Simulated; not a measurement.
# Single-point calculation of TaN (part 2 of 2)

TaN (slab, 28 atoms in the cell); DFT PBEsol, scalar-relativistic, plane waves, PAW, no spin polarisation; cutoff 420 eV, 12×5×1 k-mesh, Gaussian smearing of 0.1 eV. The structure derives from an entry of the Crystallography Open Database. It belongs to a series of runs on one base structure; here: (1 0 2) slab cut from the bulk.

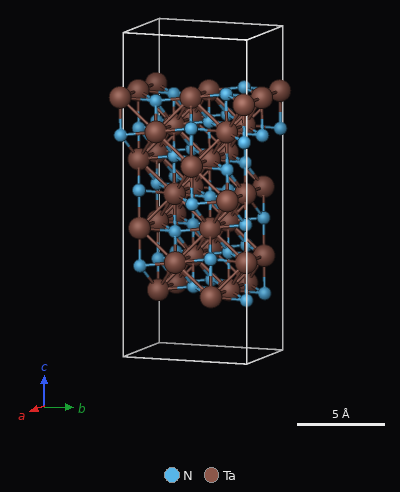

The structure as given in the input (ball-and-stick view of the 2 × 1 repeat of the cell, with the vacuum cut short, seen slightly off an axis). An atom can appear more than once, as a periodic image.

**Output, continued**
```
  k-point 0: bands = ["-60.5336", "-60.5336", "-60.3831", "-60.3831", "-60.1680", "-60.1344", "-60.1324", "-60.1222", "-60.0957", "-60.0681", "-60.0423", "-60.0420", "-60.0295", "-60.0245", "-27.4688", "-27.4333", "-27.3484", "-27.3196", "-27.2721", "-27.2373", "-27.2251", "-27.1695", "-27.0904", "-27.0703", "-27.0363", "-26.9718", "-26.9696", "-26.9500", "-26.9220", "-26.8313", "-26.7554", "-26.7273", "-26.6528", "-26.6526", "-26.6416", "-26.6147", "-26.5959", "-26.5408", "-26.4994", "-26.4919", "-26.4830", "-26.4663", "-26.4268", "-26.4151", "-26.4031", "-26.3772", "-26.3747", "-26.3695", "-26.3224", "-26.2959", "-26.2740", "-26.2664", "-26.2439", "-26.2282", "-26.2070", "-26.1778", "-9.3494", "-8.8272", "-8.1779", "-7.9785", "-7.8584", "-7.6831", "-7.6663", "-7.3639", "-7.2873", "-7.0922", "-6.9867", "-6.6496", "-5.7427", "-5.6913", "-0.9519", "-0.6259", "-0.1704", "0.0449", "0.4734", "0.5201", "0.9024", "0.9252", "1.0918", "1.1546", "1.4117", "2.0294", "2.3766", "2.7532", "2.7607", "2.9627", "3.1724", "3.1803", "3.2349", "3.2689", "3.3092", "3.3213", "3.4836", "3.4903", "3.6545", "3.7626", "3.7694", "3.8005", "3.8344", "4.1156", "4.1714", "4.2822", "4.3054", "4.5860", "4.7170", "4.8059", "4.8183", "5.0175", "5.1186", "5.1413", "5.5987", "5.6041", "5.6829", "5.7421", "5.9356", "6.1904", "6.2949", "6.3356", "6.4289", "6.5246", "6.7081", "6.7263", "6.8973", "7.3812", "7.7060", "7.7743", "8.2642", "8.4201", "8.4696", "8.5539", "8.6976", "8.7788", "8.8438", "8.9867", "9.0229", "9.2394", "9.4226", "9.5781", "9.6202", "9.6283", "9.7328", "9.9560", "10.1928", "10.2699", "10.3303", "10.4240", "10.4514", "10.7412", "11.0124", "11.2515", "11.3652", "11.3829", "11.4541", "11.6248"]
  k-point 1: bands = ["-60.5336", "-60.5336", "-60.3831", "-60.3831", "-60.1660", "-60.1375", "-60.1328", "-60.1233", "-60.0931", "-60.0682", "-60.0409", "-60.0407", "-60.0304", "-60.0261", "-27.4601", "-27.4321", "-27.3401", "-27.3052", "-27.2841", "-27.2509", "-27.2085", "-27.1513", "-27.1054", "-27.0894", "-27.0629", "-27.0004", "-26.9699", "-26.9305", "-26.9073", "-26.8573", "-26.7305", "-26.7062", "-26.6572", "-26.6525", "-26.6524", "-26.6245", "-26.5816", "-26.5236", "-26.4961", "-26.4879", "-26.4830", "-26.4654", "-26.4283", "-26.4251", "-26.3997", "-26.3939", "-26.3792", "-26.3694", "-26.3180", "-26.2894", "-26.2812", "-26.2553", "-26.2408", "-26.2340", "-26.2081", "-26.1819", "-9.2448", "-8.7339", "-8.1266", "-8.0715", "-7.9417", "-7.7687", "-7.5709", "-7.4687", "-7.2366", "-7.1189", "-6.9520", "-6.7266", "-5.8203", "-5.7846", "-0.7574", "-0.4473", "0.0037", "0.2468", "0.5602", "0.6028", "0.8244", "0.8684", "1.2257", "1.2782", "1.5581", "1.8533", "2.2838", "2.7021", "2.8331", "2.8693", "2.9261", "3.0086", "3.1229", "3.2040", "3.2273", "3.3552", "3.4293", "3.4382", "3.6006", "3.7300", "3.7889", "3.8172", "3.9127", "4.0035", "4.1012", "4.3089", "4.4236", "4.5199", "4.6163", "4.7538", "4.9106", "4.9993", "5.1010", "5.1070", "5.2291", "5.3343", "5.4852", "5.6047", "5.8498", "6.0273", "6.2060", "6.3972", "6.6396", "6.7317", "6.7390", "6.9350", "7.2345", "7.4494", "7.6866", "7.9106", "8.3822", "8.4528", "8.5064", "8.6657", "8.7817", "8.8207", "8.9768", "9.0375", "9.0699", "9.1690", "9.2720", "9.5039", "9.5596", "9.7014", "9.7018", "9.9278", "10.3247", "10.3617", "10.4385", "10.5401", "10.6093", "10.8165", "11.0814", "11.3221", "11.3679", "11.4501", "11.6003", "11.7092"]
  k-point 2: bands = ["-60.5336", "-60.5336", "-60.3831", "-60.3831", "-60.1612", "-60.1454", "-60.1308", "-60.1259", "-60.0897", "-60.0683", "-60.0380", "-60.0373", "-60.0324", "-60.0300", "-27.4443", "-27.4269", "-27.3407", "-27.3033", "-27.2616", "-27.2375", "-27.1996", "-27.1645", "-27.1466", "-27.1012", "-27.0698", "-27.0365", "-26.9814", "-26.9194", "-26.9025", "-26.8579", "-26.7150", "-26.6944", "-26.6673", "-26.6521", "-26.6520", "-26.6152", "-26.5579", "-26.5190", "-26.4894", "-26.4835", "-26.4773", "-26.4608", "-26.4427", "-26.4283", "-26.4050", "-26.3945", "-26.3875", "-26.3871", "-26.3122", "-26.2860", "-26.2736", "-26.2484", "-26.2439", "-26.2354", "-26.2075", "-26.1914", "-8.9513", "-8.5306", "-8.4771", "-8.1218", "-7.9422", "-7.7364", "-7.6151", "-7.3852", "-7.3766", "-7.1746", "-6.8677", "-6.8078", "-5.9622", "-5.9501", "-0.2583", "-0.0263", "0.3090", "0.3929", "0.5064", "0.6763", "0.8133", "1.0484", "1.0826", "1.5139", "1.8182", "2.0747", "2.2101", "2.3278", "2.4017", "2.6735", "2.7559", "2.9299", "3.0292", "3.0331", "3.1781", "3.2753", "3.3944", "3.4815", "3.4955", "3.6386", "3.7881", "3.8060", "3.8130", "3.9049", "4.0713", "4.1912", "4.2939", "4.4438", "4.4961", "4.6877", "4.7866", "4.9491", "4.9503", "5.1215", "5.1378", "5.2807", "5.3228", "5.4256", "5.8501", "6.1046", "6.2093", "6.5031", "6.5092", "6.5311", "7.0117", "7.2136", "7.4824", "7.6684", "7.8908", "7.9574", "8.3130", "8.3879", "8.6217", "8.8567", "8.8568", "8.8901", "9.0107", "9.1428", "9.2101", "9.2597", "9.2660", "9.3956", "9.5767", "9.7223", "9.7406", "10.0451", "10.1690", "10.4588", "10.6009", "10.7470", "10.9535", "11.1043", "11.2076", "11.4157", "11.4602", "11.5853", "11.7964", "11.8308"]
  k-point 20: bands = ["-60.4869", "-60.4869", "-60.3369", "-60.3369", "-60.0844", "-60.0821", "-60.0777", "-60.0715", "-60.0566", "-60.0340", "-59.9977", "-59.9976", "-59.9942", "-59.9941", "-27.4800", "-27.4707", "-27.4473", "-27.4011", "-27.3719", "-27.3261", "-27.2904", "-27.2740", "-27.2688", "-27.2564", "-27.2290", "-27.2076", "-27.1859", "-27.1682", "-27.0926", "-27.0707", "-27.0672", "-27.0487", "-27.0010", "-26.9679", "-26.9298", "-26.8832", "-26.8291", "-26.7834", "-26.7771", "-26.7350", "-26.6603", "-26.6597", "-26.6343", "-26.6103", "-26.5928", "-26.5922", "-26.5543", "-26.5329", "-26.5287", "-26.5179", "-26.4621", "-26.4593", "-26.4472", "-26.4338", "-26.3678", "-26.3659", "-8.0173", "-7.9191", "-7.7678", "-7.5233", "-7.4058", "-7.1709", "-7.1097", "-6.9045", "-6.7247", "-6.5265", "-6.5244", "-6.4303", "-5.2414", "-5.2209", "-0.6874", "-0.6634", "-0.0792", "0.0644", "0.5340", "0.6273", "0.7116", "0.9612", "1.0500", "1.1383", "1.3350", "1.3716", "1.5761", "1.6291", "1.7052", "1.8539", "1.9077", "2.0286", "2.1716", "2.2490", "2.4066", "2.4371", "2.6444", "2.9610", "2.9843", "3.2175", "3.2518", "3.2831", "3.3687", "3.4775", "3.5218", "3.5729", "3.7572", "3.7861", "3.9487", "4.0703", "4.1437", "4.2491", "4.9122", "4.9644", "5.0798", "5.2702", "5.5609", "5.7817", "6.0114", "6.2433", "6.2648", "6.4656", "6.7158", "6.7186", "6.8287", "7.0950", "7.2896", "7.3220", "7.5446", "7.5553", "8.5490", "8.6764", "9.2669", "9.3852", "9.7009", "9.9156", "10.1999", "10.3366", "10.3795", "10.4708", "10.4737", "10.7807", "10.8878", "11.0296", "11.3742", "11.4184", "11.6140", "11.8622", "12.1931", "12.2171", "12.2971", "12.3401", "12.4958", "12.6262", "12.7556", "12.8097", "12.8297", "12.9571"]
```

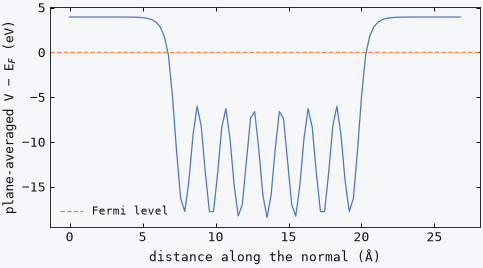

Plane average of the electrostatic potential energy of an electron across the cell, from the Fermi level. The vacuum level lies 3.95 eV above the Fermi level.

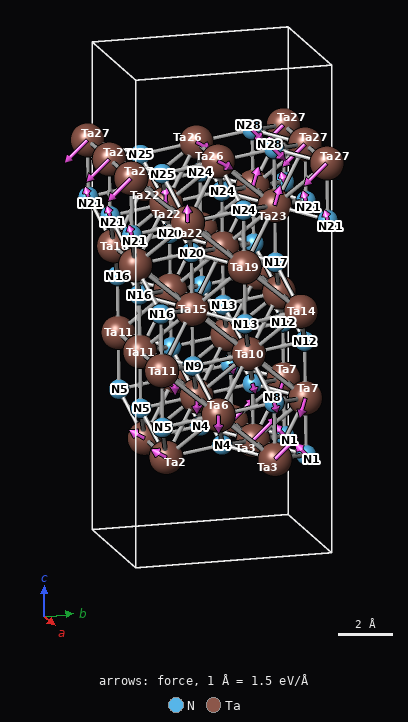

Forces on the atoms as pink arrows (ball-and-stick view of the 2 × 1 repeat of the cell, with the vacuum cut short, seen slightly off an axis; atoms are numbered from 1 in the order of the input); the smallest are left out. The largest act on Ta3, Ta27 (1.92 eV/Å); Ta7, Ta23 (1.28 eV/Å); Ta6, Ta22 (1.16 eV/Å); Ta2, Ta26 (1.14 eV/Å), among others. The geometry is not a stationary point of this energy.

**Results in brief**

- outcome: converged
- electrons treated: 252
- free energy: −142612.1436 eV
- work function, top face: 3.95 eV
- work function, bottom face: 3.95 eV
- Fermi energy: 8.066 eV
- gap on the k-point mesh: none (metallic)
- work function (upper face): 3.95 eV
- largest force (length of the vector): 1.919 eV/Å
- hardware: 4 threads of Arm Neoverse V1, 24 GiB of memory available, shared host
- wall time: 97 s (CPU time 6.3 min)
- peak memory: 2.6 GiB

Spin–orbit coupling is left out, which matters for Ta.
